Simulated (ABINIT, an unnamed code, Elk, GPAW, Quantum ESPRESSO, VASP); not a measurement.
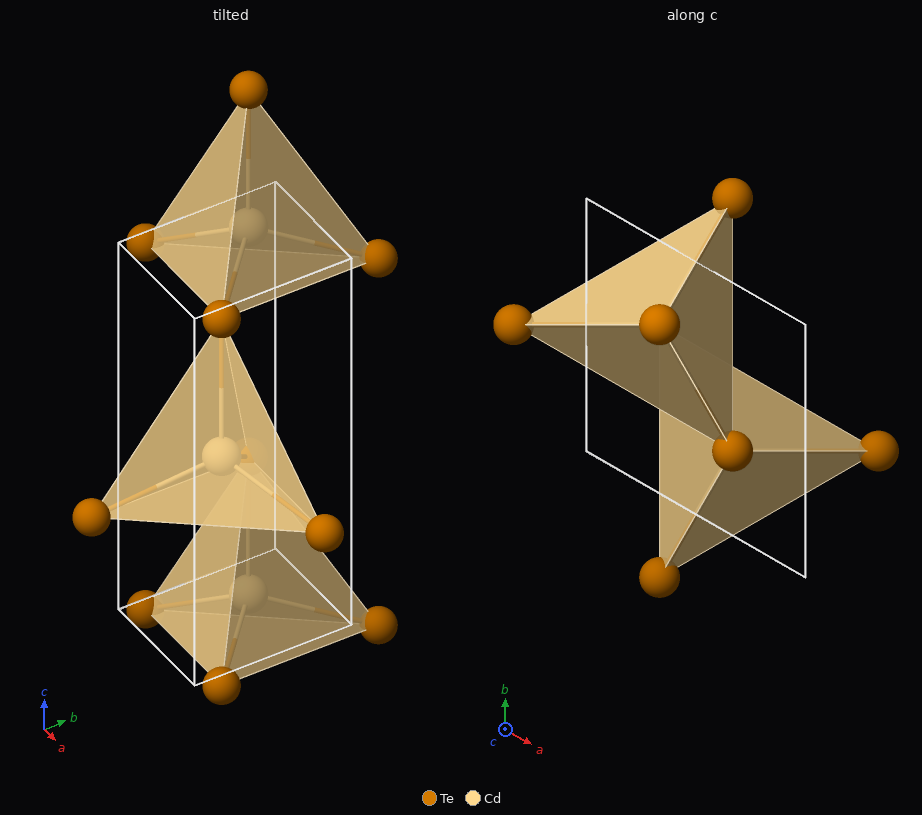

CdTe, wurtzite, space group P6₃mc (No. 186), a = 4.633 Å, b = 4.633 Å, c = 7.602 Å, α = 90.00°, β = 90.00°, γ = 120.00° (35.33 Å³/atom). Polyhedral representation of a periodic structure, projected slightly off an axis and along the c axis. The conventional unit cell is drawn as a box. Some neighbours outside the box are added. The cell is a structure listed in the Materials Project. Other forms of this composition are known.

The cell was scaled uniformly, at fixed shape and fractional positions, in seven programs or potential sets. Alike in all runs: functional PBE; k mesh 7 × 7 × 4 on the run's cell of 4 atoms; occupations fermi-dirac, width 0.05 eV; no spin polarisation; no spin-orbit coupling.

Energies from ABINIT (JTH PAW PBE v2.0):

| volume (Å³/atom) | E − E(lowest point) (meV/atom) |
| --- | --- |
| 33.214 | 34.45 |
| 33.921 | 19.65 |
| 34.628 | 9.28 |
| 35.334 | 2.87 |
| 36.041 | 0.00 |
| 36.748 | 0.29 |
| 37.454 | 3.41 |

Q: What equilibrium volume and bulk modulus do these points give?

A: V0 = 36.32 Å³/atom, B0 = 35.2 GPa and B0′ = 4.8. V0 lies 2.8 % above the volume of the cell as given.

The same fit in all programs:

| program | V0 (Å³/atom) | B0 (GPa) | B0′ |
| --- | --- | --- | --- |
| ABINIT (JTH PAW PBE v2.0) | 36.32 | 35.2 | 4.8 |
| Quantum ESPRESSO (SSSP 1.3 efficiency) | 36.36 | 35.4 | 4.8 |
| Elk (all-electron) | 36.28 | 35.0 | 4.8 |
| VASP (PBE potentials, release 64 Te, Cd) | 36.38 | 34.9 | 4.8 |
| GPAW (PAW data 1.2.1) | 35.95 | 35.4 | 4.8 |
| unnamed-code LAPW (all-electron) | ? | ? | ? |
| unnamed code (unnamed-code PAW soft_1) | 36.28 | 34.9 | 4.8 |

Q: What does unnamed-code LAPW (all-electron) give?

A: V0 = 36.28 Å³/atom, B0 = 35.0 GPa and B0′ = 4.7. The other rows span 35.95 to 36.38 Å³/atom and 34.9 to 35.4 GPa.

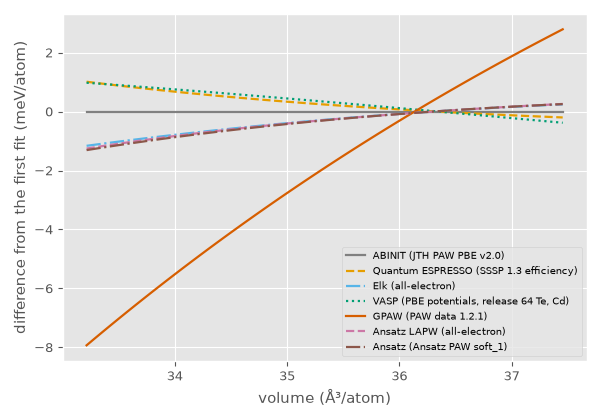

Each fitted curve, counted from its own minimum, less that of ABINIT (JTH PAW PBE v2.0). With one functional throughout, the spread comes from potentials, basis sets and numerical settings; B0′ is uncertain by a few tenths over so narrow a range.

Caveat: the cell was scaled at fixed shape and fractional positions, which overstates the stiffness of a crystal with free parameters, most of all of layers and chains.

Wall time of the runs with 4 atoms in the input: PBE equation of state in the unnamed code (2 runs), 65 s to 11 min each on 1 to 2 threads. Each time covers all that its run computed. The hosts were shared, so the times are rough. The unnamed code was a development build. The version of Quantum ESPRESSO was 7.5.
